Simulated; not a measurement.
# Nudged elastic band, with input and output: Tl$_{8}$Br$_{7}$ (part 2 of 2)

Tl$_{8}$Br$_{7}$ (defect cell, 15 atoms in the cell); DFT with PBE, PAW plane waves, no spin polarisation; cutoff 420 eV, 2×2×2 k-mesh, Fermi–Dirac smearing of 0.05 eV. The structure derives from an entry of the Crystallography Open Database.

Geometry of the input (Å; fractional positions):
```
7.9687  0.0000  0.0000
0.0000  7.9687  0.0000
0.0000  0.0000  7.9687
Tl 0.0041  0.0011  0.0024
Br 0.2506  0.2526  0.2521
Tl -0.0013  0.0005  0.5004
Br 0.2517  0.2507  0.7518
Tl 0.0018  0.5007  0.0016
Tl 0.0003  0.5059  0.5000
Br 0.2511  0.7460  0.7519
Tl 0.5006  0.0036  0.0002
Br 0.7541  0.2492  0.2537
Tl 0.5014  0.0004  0.5010
Br 0.7495  0.2481  0.7501
Tl 0.4969  0.5001  0.0010
Br 0.7513  0.7484  0.2506
Tl 0.5000  0.5011  0.4985
Br 0.7498  0.7527  0.7517
```

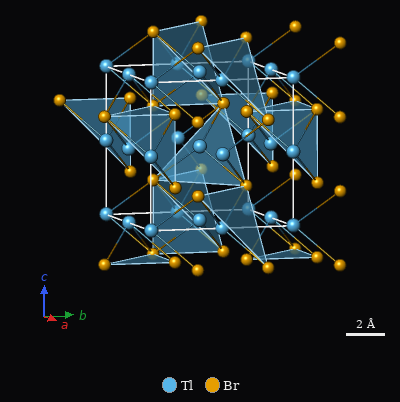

*The input geometry (polyhedral view of the cell of the calculation, seen slightly off an axis; polyhedra are completed across the faces of the cell).*

```
SCF converged after 6 iterations
Free energy (F): -111046.240849 eV
Harris-Foulkes:  -111046.240849 eV  (|F-HF|=1.69e-8)
Internal energy: -111046.234275 eV  (E = F + TS)
E sigma→0 (E₀):  -111046.237562 eV
Entropy (-TS):   -0.006574 eV (-0.438 meV/atom)
Fermi energy:    6.833524 eV
--- Per-component energies (eV) ---
  E_band       = -409.650960
  E_kinetic    = 3585.420523
  E_local      = -10338.659517  (includes V_loc(G=0)·N_el)
  E_nonlocal   = 3034.778870
  E_hartree    = 3703.766292
  E_xc         = -3698.385320
  E_vxc        = -1860.461051  (∫ρ·V_xc dr)
  E_paw        = -97024.442883  (= ΣΔE_a)
  E_vpaw       = -2238.262267  (= ΣTr[D̂ρ^β])
  E_aug_tail   = 0.000267  (compensation charges beyond the density's cutoff)
  E_ewald      = -10308.712506
  E_smearing   = -0.006574  (= −TS)
  E_closure    = -0.000000  (closes the sum)
  Σ components = -111046.240849   (vs F -111046.240849, Δ=0.00e0)
--- Forces (eV/Å), atoms counted from 1 ---
  atom   1  Tl    -0.00361365     0.00319581    -0.00012384
  atom   2  Br    -0.00007148    -0.00064657     0.00116923
  atom   3  Tl     0.00466457    -0.00503470    -0.00007729
  atom   4  Br    -0.00021250     0.00042369    -0.00153584
  atom   5  Tl    -0.00207248    -0.00226786    -0.00007973
  atom   6  Tl     0.00480678     0.00334044     0.00015753
  atom   7  Br    -0.00005432     0.00003397    -0.00000811
  atom   8  Tl     0.00195109     0.00221941     0.00032123
  atom   9  Br    -0.00017787     0.00024436    -0.01628603
  atom  10  Tl    -0.00440525    -0.00411391    -0.00023736
  atom  11  Br    -0.00003243     0.00055554     0.01574424
  atom  12  Tl     0.00367701    -0.00325486     0.00041741
  atom  13  Br    -0.00019908     0.00055796     0.00102836
  atom  14  Tl    -0.00407983     0.00483600     0.00074754
  atom  15  Br    -0.00018118    -0.00008825    -0.00123923
  max |Σ_I F_I| component: 1.89e-6 eV/Å
--- Band table (eV; the first three rows and the last of 8) ---
  k-point 0: bands = ["-9.2110", "-9.0376", "-8.9465", "-8.8421", "-8.8407", "-8.7295", "-8.6531", "-5.5131", "-5.4896", "-5.4864", "-5.4862", "-5.4509", "-5.4507", "-5.4262", "-5.4115", "-5.4085", "-5.3992", "-5.3986", "-5.3872", "-5.3870", "-5.3869", "-5.3794", "-5.3792", "-5.3772", "-5.3771", "-5.3656", "-5.3420", "-5.3129", "-5.3129", "-5.2883", "-5.2799", "-5.2635", "-5.2635", "-5.2433", "-5.2385", "-5.2383", "-5.2239", "-5.1941", "-5.1941", "-5.1933", "-5.1830", "-5.1825", "-5.1703", "-5.1526", "-5.1515", "-5.1515", "-5.0741", "-0.8577", "-0.8570", "-0.8090", "-0.1391", "0.6385", "0.6398", "0.9657", "1.7698", "1.8751", "1.8756", "1.9103", "1.9105", "1.9405", "2.1361", "3.0102", "3.1129", "3.1130", "3.2370", "3.2371", "3.4602", "3.4985", "3.4989", "3.7960", "3.7961", "3.8670", "3.8744", "3.9941", "4.5167", "4.5179", "6.3482", "6.4908", "6.5569", "6.9659", "7.5112", "7.5114", "8.1842", "8.8307", "8.8310", "9.3828", "9.4712", "9.4715", "10.4718", "10.4723", "10.5095", "10.5307"]
  k-point 1: bands = ["-9.1512", "-9.0781", "-8.9703", "-8.7923", "-8.7803", "-8.7753", "-8.7239", "-5.5130", "-5.4760", "-5.4759", "-5.4672", "-5.4436", "-5.4434", "-5.4188", "-5.4146", "-5.3990", "-5.3984", "-5.3860", "-5.3835", "-5.3835", "-5.3833", "-5.3812", "-5.3711", "-5.3627", "-5.3531", "-5.3530", "-5.3400", "-5.3342", "-5.3341", "-5.2993", "-5.2884", "-5.2733", "-5.2733", "-5.2421", "-5.2390", "-5.2389", "-5.2315", "-5.2000", "-5.1976", "-5.1975", "-5.1961", "-5.1861", "-5.1839", "-5.1643", "-5.1643", "-5.1533", "-5.0741", "-0.4656", "-0.4103", "-0.3917", "-0.3907", "-0.3110", "-0.3106", "1.2756", "1.4614", "2.0448", "2.0458", "2.2713", "2.3767", "2.3774", "2.5402", "2.6441", "3.0052", "3.1039", "3.1380", "3.1383", "3.5312", "3.5317", "3.6661", "3.6932", "3.6933", "3.7022", "3.7025", "3.7954", "3.9807", "3.9813", "6.6982", "7.6189", "7.8313", "7.8315", "7.9125", "8.0868", "8.3250", "8.7664", "8.7666", "8.8233", "8.9587", "8.9725", "9.4059", "9.4076", "9.5807", "9.5824"]
  k-point 2: bands = ["-9.1742", "-9.0500", "-8.9294", "-8.8652", "-8.8465", "-8.7144", "-8.6884", "-5.4930", "-5.4924", "-5.4469", "-5.4429", "-5.4376", "-5.4350", "-5.4346", "-5.4203", "-5.4193", "-5.4116", "-5.4051", "-5.4023", "-5.3860", "-5.3795", "-5.3794", "-5.3769", "-5.3706", "-5.3694", "-5.3605", "-5.3440", "-5.3415", "-5.3109", "-5.2978", "-5.2715", "-5.2618", "-5.2604", "-5.2504", "-5.2493", "-5.2327", "-5.2135", "-5.2019", "-5.1983", "-5.1969", "-5.1939", "-5.1926", "-5.1842", "-5.1686", "-5.1467", "-5.1350", "-5.1030", "-0.7718", "-0.6061", "-0.4872", "-0.2690", "-0.0974", "0.1829", "1.0476", "1.1823", "1.7798", "2.0480", "2.3026", "2.3688", "2.5799", "2.8282", "2.8711", "3.0517", "3.0576", "3.2428", "3.3949", "3.4328", "3.4777", "3.5314", "3.5916", "3.6914", "3.7744", "3.7957", "3.8460", "3.8759", "3.9018", "7.2168", "7.2419", "7.5269", "7.5555", "7.9847", "8.0709", "8.1884", "8.3638", "8.3841", "8.6016", "8.7830", "9.0848", "9.7266", "9.7950", "9.8280", "10.3915"]
  k-point 7: bands = ["-9.1150", "-9.0398", "-8.9442", "-8.8049", "-8.8048", "-8.7876", "-8.7876", "-5.4305", "-5.4234", "-5.4232", "-5.4230", "-5.4227", "-5.4225", "-5.4170", "-5.4161", "-5.4067", "-5.4063", "-5.4063", "-5.4001", "-5.3965", "-5.3945", "-5.3897", "-5.3880", "-5.3876", "-5.3773", "-5.3727", "-5.3720", "-5.3272", "-5.2943", "-5.2942", "-5.2901", "-5.2689", "-5.2644", "-5.2478", "-5.2477", "-5.2347", "-5.2345", "-5.2275", "-5.2056", "-5.2025", "-5.2023", "-5.1947", "-5.1946", "-5.1910", "-5.1909", "-5.1345", "-5.1017", "-0.4832", "-0.2189", "-0.2128", "-0.2117", "-0.0581", "-0.0576", "-0.0511", "0.6586", "2.2657", "2.4777", "2.4783", "2.6703", "2.6706", "2.7524", "2.7901", "2.7995", "2.9225", "2.9419", "3.0072", "3.0077", "3.0743", "3.5913", "3.5925", "3.6922", "3.8348", "4.0120", "4.1581", "4.2530", "4.2535", "7.5563", "8.1146", "8.1162", "8.3709", "8.3722", "8.5268", "8.5418", "8.5979", "9.0793", "9.1391", "9.2022", "9.2025", "9.2571", "9.3388", "9.3392", "9.3889"]
this run last wrote the band of iteration 4 to [file]; this run last wrote the band within `neb.f_tol` of iteration 3 to [file]
--- NEB band (5 images, 4 band iterations, 97 SCF iterations, 30 more in tests of the images' electronic states and relaxations of end points) ---
  forward barrier  = 0.248381 eV
  backward barrier = 0.248402 eV
  lagrangian_above_aufbau_ev (what the smearing adds, to first order; not taken off the barriers): saddle image -0.001746 eV, end points -0.024217 and -0.024220 eV
  climbing image's point = of an order that was not read
  energies are F+E_penalty+E_count in eV, relative to image 0
  image     s (Å)  Δ vs image 0  max|band force component| (eV/Å)
      0    0.0000      0.000000                                 —
      1    1.0057      0.124272                          3.209e-2
  *   2    2.0145      0.248381                          1.629e-2
      3    3.0265      0.123718                          3.327e-2
      4    4.0346     -0.000020                                 —
  climbing-image geometry (image 2):
  cell:  # Å, volume = 506.0063 Å³
    - [7.96866, 0.0, 0.0]
    - [0.0, 7.96866, 0.0]
    - [0.0, 0.0, 7.96866]
  atoms:
    - { symbol: Tl, position: [-0.021823776922035156, 0.023756496522076006, 0.0012011979807833352] }
    - { symbol: Br, position: [0.2507316461804429, 0.25103585868202644, 0.2540186956165671] }
    - { symbol: Tl, position: [0.0036281025190737742, -0.0017303066873282109, 0.5011508896663286] }
    - { symbol: Br, position: [0.2507564893647779, 0.2507490703711003, 0.7482809719204602] }
    - { symbol: Tl, position: [-0.022278963809565823, 0.47812298137673576, 0.0011426748355457036] }
    - { symbol: Tl, position: [0.003392427485695531, 0.5040534941030738, 0.5011690271376543] }
    - { symbol: Br, position: [0.25075184842367615, 0.7508340969351474, 1.0011185057136451] }
    - { symbol: Tl, position: [0.5237870533808423, 0.023549367534122772, 0.001148057219592248] }
    - { symbol: Br, position: [0.7507206580148886, 0.2508552972066788, 0.2803255904779549] }
    - { symbol: Tl, position: [0.4978954038357631, -0.00215210562041621, 0.5011544542583839] }
    - { symbol: Br, position: [0.7507513132870348, 0.2507784377590072, 0.7219698325307218] }
    - { symbol: Tl, position: [0.5233371143845067, 0.4779222475394458, 0.0009760284754529794] }
    - { symbol: Br, position: [0.7507498325892388, 0.7507772809967417, 0.254021869184951] }
    - { symbol: Tl, position: [0.4976920118864482, 0.5035448304319124, 0.5009785516830917] }
    - { symbol: Br, position: [0.7507372493792128, 0.7508944878496763, 0.7482604232988675] }
```

## The last band as extended XYZ (Å, eV, eV/Å)
```
15
Lattice="7.9687 0.0000 0.0000 0.0000 7.9687 0.0000 0.0000 0.0000 7.9687" Properties=species:S:1:pos:R:3:forces:R:3 image=0 energy=-111046.48923
Tl   -0.0187    0.0340   -0.0207   -0.0019   0.0020  -0.0010
Br    1.9973    2.0030    2.0012    0.0023  -0.0027   0.0012
Tl   -0.0225    0.0363    4.0187    0.0005   0.0020   0.0027
Br    1.9982    1.9986    5.9856   -0.0003  -0.0019  -0.0021
Tl   -0.0260    3.9618   -0.0183    0.0006  -0.0021  -0.0006
Tl   -0.0244    3.9664    4.0238    0.0007  -0.0041   0.0011
Br    2.0004    5.9821    5.9914   -0.0014   0.0008  -0.0038
Tl    4.0213    0.0346   -0.0191    0.0007   0.0010   0.0013
Br    5.9833    1.9971    2.0029   -0.0013  -0.0005   0.0011
Tl    4.0196    0.0317    4.0242    0.0000   0.0014  -0.0007
Br    5.9824    1.9953    5.9861    0.0010   0.0016  -0.0024
Tl    4.0162    3.9608   -0.0239    0.0017  -0.0012   0.0010
Br    5.9828    5.9806    1.9995   -0.0007   0.0026   0.0029
Tl    4.0187    3.9583    4.0185    0.0006  -0.0005   0.0020
Br    5.9849    5.9821    5.9861   -0.0026   0.0014  -0.0026
15
Lattice="7.9687 0.0000 0.0000 0.0000 7.9687 0.0000 0.0000 0.0000 7.9687" Properties=species:S:1:pos:R:3:forces:R:3 image=1 energy=-111046.36496
Tl   -0.1202    0.1351    0.0008    0.0185  -0.0188   0.0088
Br    1.9981    2.0010    2.0159    0.0003  -0.0011  -0.0128
Tl    0.0095    0.0054    4.0035    0.0207  -0.0207   0.0244
Br    1.9984    1.9979    5.9551   -0.0003   0.0003  -0.0020
Tl   -0.1246    3.8625    0.0012    0.0203   0.0198   0.0083
Tl    0.0078    3.9972    4.0055    0.0208   0.0188   0.0242
Br    1.9987    5.9827    6.9542   -0.0009  -0.0002  -0.1627
Tl    4.1210    0.1344    0.0012   -0.0202  -0.0199   0.0093
Br    5.9828    1.9982    2.1938   -0.0005   0.0003   0.0370
Tl    3.9873    0.0012    4.0055   -0.0204  -0.0200   0.0235
Br    5.9827    1.9973    5.8432    0.0003   0.0009   0.0216
Tl    4.1168    3.8610   -0.0014   -0.0178   0.0188   0.0098
Br    5.9826    5.9820    2.0156   -0.0003   0.0008  -0.0125
Tl    3.9860    3.9918    4.0023   -0.0199   0.0209   0.0250
Br    5.9830    5.9831    5.9551   -0.0006   0.0001  -0.0018
15
Lattice="7.9687 0.0000 0.0000 0.0000 7.9687 0.0000 0.0000 0.0000 7.9687" Properties=species:S:1:pos:R:3:forces:R:3 image=2 energy=-111046.24085
Tl   -0.1739    0.1893    0.0096   -0.0036   0.0032  -0.0001
Br    1.9980    2.0004    2.0242   -0.0001  -0.0006   0.0012
Tl    0.0289   -0.0138    3.9935    0.0047  -0.0050  -0.0001
Br    1.9982    1.9981    5.9628   -0.0002   0.0004  -0.0015
Tl   -0.1775    3.8100    0.0091   -0.0021  -0.0023  -0.0001
Tl    0.0270    4.0166    3.9936    0.0048   0.0033   0.0002
Br    1.9982    5.9831    7.9776   -0.0001   0.0000   0.0000
Tl    4.1739    0.1877    0.0091    0.0020   0.0022   0.0003
Br    5.9822    1.9990    2.2338   -0.0002   0.0002  -0.0163
Tl    3.9676   -0.0171    3.9935   -0.0044  -0.0041  -0.0002
Br    5.9825    1.9984    5.7531    0.0000   0.0006   0.0157
Tl    4.1703    3.8084    0.0078    0.0037  -0.0033   0.0004
Br    5.9825    5.9827    2.0242   -0.0002   0.0006   0.0010
Tl    3.9659    4.0126    3.9921   -0.0041   0.0048   0.0007
Br    5.9824    5.9836    5.9626   -0.0002  -0.0001  -0.0012
15
Lattice="7.9687 0.0000 0.0000 0.0000 7.9687 0.0000 0.0000 0.0000 7.9687" Properties=species:S:1:pos:R:3:forces:R:3 image=3 energy=-111046.36551
Tl   -0.1202    0.1361    0.0187    0.0182  -0.0190  -0.0092
Br    1.9977    2.0007    2.0317   -0.0001  -0.0009   0.0015
Tl    0.0087    0.0067    3.9833    0.0205  -0.0208  -0.0242
Br    1.9979    1.9981    5.9711   -0.0002   0.0005   0.0122
Tl   -0.1243    3.8635    0.0168    0.0204   0.0201  -0.0084
Tl    0.0071    3.9984    3.9817    0.0206   0.0186  -0.0237
Br    1.9981    5.9839    9.0040    0.0004  -0.0003   0.1622
Tl    4.1209    0.1352    0.0166   -0.0207  -0.0201  -0.0077
Br    5.9823    1.9994    2.1438   -0.0005   0.0005  -0.0228
Tl    3.9866    0.0028    3.9815   -0.0202  -0.0198  -0.0243
Br    5.9821    1.9992    5.7937    0.0001   0.0006  -0.0381
Tl    4.1165    3.8627    0.0160   -0.0186   0.0190  -0.0082
Br    5.9823    5.9826    2.0316   -0.0002   0.0011   0.0016
Tl    3.9850    3.9936    3.9807   -0.0198   0.0205  -0.0233
Br    5.9817    5.9841    5.9710    0.0000  -0.0001   0.0125
15
Lattice="7.9687 0.0000 0.0000 0.0000 7.9687 0.0000 0.0000 0.0000 7.9687" Properties=species:S:1:pos:R:3:forces:R:3 image=4 energy=-111046.48925
Tl   -0.0186    0.0359    0.0406   -0.0035   0.0017   0.0009
Br    1.9977    2.0012    2.0016   -0.0002  -0.0008  -0.0004
Tl   -0.0240    0.0395    3.9682   -0.0009   0.0012  -0.0020
Br    1.9976    1.9977    5.9854   -0.0004   0.0008  -0.0003
Tl   -0.0245    3.9635    0.0357   -0.0018  -0.0016   0.0017
Tl   -0.0249    3.9691    3.9639   -0.0012  -0.0039  -0.0012
Br    1.9973    5.9849    9.9695    0.0003   0.0001   0.0000
Tl    4.0216    0.0367    0.0356    0.0013   0.0009   0.0024
Br    5.9833    1.9993    2.0019   -0.0014   0.0010  -0.0011
Tl    4.0179    0.0348    3.9634    0.0015   0.0020  -0.0016
Br    5.9817    2.0000    5.9855    0.0004   0.0009   0.0002
Tl    4.0153    3.9632    0.0361    0.0034  -0.0016   0.0021
Br    5.9819    5.9819    2.0007   -0.0002   0.0015   0.0002
Tl    4.0160    3.9627    3.9635    0.0022  -0.0016  -0.0006
Br    5.9802    5.9850    5.9859    0.0005  -0.0005  -0.0004
```

## Key numbers

| quantity | value |
| --- | --- |
| outcome | converged |
| highest image above the start | 0.248 eV |
| highest image above the end | 0.248 eV |
| electrons treated | 153 |
| hardware | 4 threads of an x86-64 CPU, shared host |
| wall time | 99 s (CPU time 5.4 min) |
| peak memory | 1.9 GiB |

## Remarks

Spin–orbit coupling is left out, which matters for Tl. The cell holds an odd number of electrons but the run has no spin polarisation. Whether the highest image is a saddle point, and of what order, was not checked.
